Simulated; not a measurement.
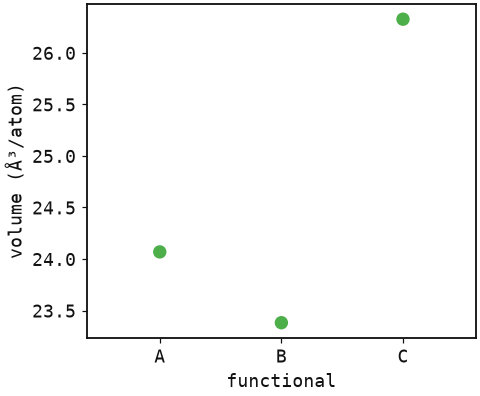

The figure shows the volume by functional for CrTe₂, space group P-3m1 (No. 164). The labels are replaced by letters. In alphabetical order the cases are: LDA; PBE; PBE+D3(BJ).

The cell holds 3 atoms.

Computed with an electronic-structure code: volume and cell lengths of one structure relaxed by several density functionals; plane waves with PAW datasets, Γ-centred k mesh. All runs: collinear spin. The state reached is ferromagnetic.

- occupations: Gaussian
- smearing width: 0.1 eV

The space group named is that of the starting cell.

Which letter stands for which functional?

A: PBE+D3(BJ) (24.1 Å³/atom); B: LDA (23.4 Å³/atom); C: PBE (26.3 Å³/atom).

Keep in mind: another magnetic order may lie lower.

Cost: 3 of the runs behind this (inputs of 3 atoms) needed 81 s to 6.5 min of wall time each, on one thread of Arm Neoverse V1. The hosts were shared with other jobs. The program was a development build.
